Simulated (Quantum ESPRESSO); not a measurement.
## A series of single points on VO2

System: VO2 (C2/m, 12 atoms in the cell).
Method: Kohn-Sham DFT of a periodic cell, PBEsol, GBRV 1.5 PBEsol, spin-polarised (Quantum ESPRESSO 7.5).

The 7 runs differ only in the geometry, by an even scaling of the cell at fixed fractional positions. The structure derives from an entry of the Crystallography Open Database.

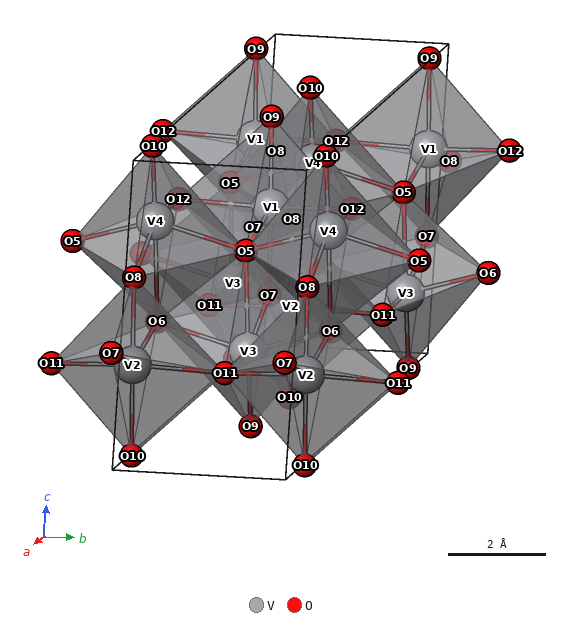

Figure 1. The structure of run 4 (polyhedral view of the cell 2 times as large as that of the calculation, set on its symmetry axes, seen slightly off an axis; polyhedra are completed across the faces of the cell; atoms are numbered from 1 in the order of the input).

### Input of run 4
```
&CONTROL
  calculation = 'scf'
  prefix = 'pwscf'
  outdir = './tmp'
  pseudo_dir = './pseudo'
  tprnfor = .true.
  tstress = .true.
  disk_io = 'nowf'
/
&SYSTEM
  ibrav = 0
  nat = 12
  ntyp = 2
  ecutwfc = 45
  ecutrho = 360
  nbnd = 67
  occupations = 'smearing'
  smearing = 'fd'
  degauss = 0.00367493
  nspin = 2
  starting_magnetization(1) = 0.1538
  starting_magnetization(2) = 0
/
&ELECTRONS
  conv_thr = 2.4d-09
  electron_maxstep = 120
  mixing_beta = 0.3
/
ATOMIC_SPECIES
V     50.9415 v_pbesol_v1.4.uspp.F.UPF
O     15.9990 o_pbesol_v1.2.uspp.F.UPF
CELL_PARAMETERS angstrom
   6.0150000000   -1.8465000000    0.0000000000
   6.0150000000    1.8465000000    0.0000000000
  -1.7803600742    0.0000000000    6.1682021697
ATOMIC_POSITIONS crystal
V      0.0980000000    0.0980000000    0.7000000000
V      0.9020000000    0.9020000000    0.3000000000
V      0.1950000000    0.1950000000    0.2750000000
V      0.8050000000    0.8050000000    0.7250000000
O      0.2620000000    0.2620000000    0.6270000000
O      0.7380000000    0.7380000000    0.3730000000
O      0.0660000000    0.0660000000    0.4050000000
O      0.9340000000    0.9340000000    0.5950000000
O      0.1370000000    0.1370000000    0.0090000000
O      0.8630000000    0.8630000000    0.9910000000
O      0.3580000000    0.3580000000    0.2710000000
O      0.6420000000    0.6420000000    0.7290000000
K_POINTS automatic
3 3 2 0 0 0
```

Command:
```bash
OMP_NUM_THREADS=1 mpirun -n 2 pw.x -in pw.in > pw.out
```

Run 3 differs from it as follows:
```diff
-   6.0150000000   -1.8465000000    0.0000000000
-   6.0150000000    1.8465000000    0.0000000000
-  -1.7803600742    0.0000000000    6.1682021697
+   5.9746296561   -1.8341070091    0.0000000000
+   5.9746296561    1.8341070091    0.0000000000
+  -1.7684109888    0.0000000000    6.1268035923
```

### Results, with one run withheld

| run | volume per atom (Å³) | free energy per atom, from the lowest run given (meV) | pressure (GPa) |
| --- | --- | --- | --- |
| 1 | 10.733 | 21.26 | 12.56 |
| 2 | 10.961 | 7.06 | 7.11 |
| 3 | 11.190 | ? | ? |
| 4 | 11.418 | 0.00 | −2.18 |
| 5 | 11.646 | 5.72 | −6.12 |
| 6 | 11.875 | 16.80 | −9.66 |
| 7 | 12.103 | 32.66 | −12.83 |

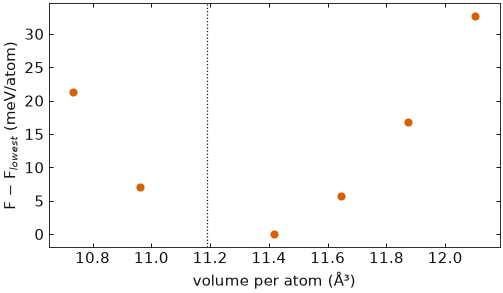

Figure 2. Free energy per atom of the runs given; the dotted line marks run 3.

Estimate the energy of run 3 from the others.

A cubic polynomial in V^(−2/3) (the Birch–Murnaghan form), fitted to the 6 runs given, misses them by at most 0.01 meV per atom. With x = V^(−2/3) − 0.19698 Å⁻², it reads F = 0.27768 − 1293.5 x + 4.3612e+05 x² + 3.6026e+05 x³ (meV per atom). At run 3 it gives 0.21 meV per atom, and the run itself gives 0.22. The slope of the fit gives a pressure −dF/dV of 2.38 GPa there, and the run prints 2.22 GPa. The two needn't agree exactly: the fit is approximate, and the printed stress is taken on a finite basis. The fit has its minimum at 11.311 Å³ per atom, where V d²F/dV² gives 217 GPa. Cell shape and fractional positions are held, so this is the stiffness under even scaling; the relaxed bulk modulus wasn't computed.

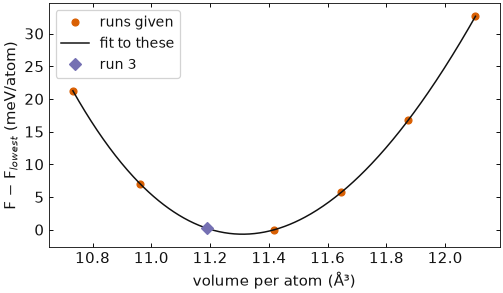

Figure 3. The fit and the withheld run.

### Some lines of the output (run 3)
```
[...]
     total energy              =    -838.64533160 Ry
     total energy              =    -838.64541098 Ry
     total energy              =    -838.64542975 Ry
     total energy              =    -838.64543381 Ry
     total energy              =    -838.64543572 Ry
     total energy              =    -838.64543650 Ry
     total energy              =    -838.64543662 Ry
     total energy              =    -838.64543668 Ry
     total energy              =    -838.64543670 Ry
     the Fermi energy is     9.4986 ev
!    total energy              =    -838.64543671 Ry
     The total energy is F=E-TS. E is the sum of the following terms:
     Computing stress (Cartesian axis) and pressure
          total   stress  (Ry/bohr**3)                   (kbar)     P=       22.18
```

Notes on the run: negative rho. Points of doubt noted for this run: coarse mesh. The k-point mesh is coarse for a cell of this size, so the results may not be converged.

Time and hardware: 7 timed runs behind this (PBEsol single point; inputs of 12 atoms) needed 2.1 to 2.9 min of wall time each (median 2.6 min), on 2 MPI ranks of Arm Neoverse V2. The hosts were shared, so the times are rough.
